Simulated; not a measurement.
Start from this file.

Space group P3_121 (No. 152). a = 5.027 Å, b = 5.027 Å, c = 5.514 Å, α = 90.00°, β = 90.00°, γ = 120.00°
| atom | site | symmetry | x | y | z |
| --- | --- | --- | --- | --- | --- |
| Si | 3b | .2. | 0.0000 | 0.5227 | 0.1667 |
| O | 6c | 1 | 0.5853 | 0.7457 | 0.7043 |

Q: What would you see if this were drawn?

A: The stoichiometry is SiO2. Space group P3_121 (No. 152), lattice primitive hexagonal. In the cell are 3 Si, 6 O, which makes 3 formula units. The polyhedra are SiO4 tetrahedra; they share corners. Si is coordinated by four O in a tetrahedral arrangement at 1.63 Å. Each O atom is coordinated by two Si in a bent arrangement at 1.63 Å. The bonds build a three-dimensional framework.

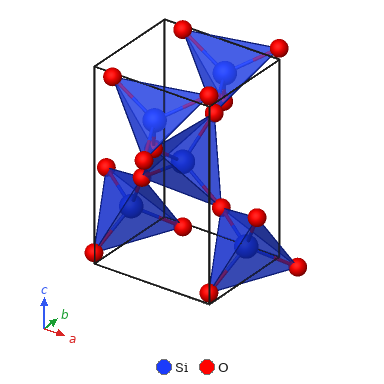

This polyhedral model is shown slightly off an axis. The conventional unit cell is drawn as a box. Some atoms of the next cells are drawn as well.

Origin of the cell: a structure listed in the Materials Project. The structure drawn was relaxed with DFT PBE, scalar-relativistic, plane waves, PAW.

The PBE cell relaxation behind this (9 atoms in its input) needed 2.8 min on 2 threads of AMD EPYC 7B13 (Zen 3), with a peak memory of 0.57 GiB. The command was `dft run input.yaml --threads 2 --pin off --max-ram 5120MiB --backend cpu --events-out ev --progress --plain --runs-dir out`. The host was shared, and the program was a development build.
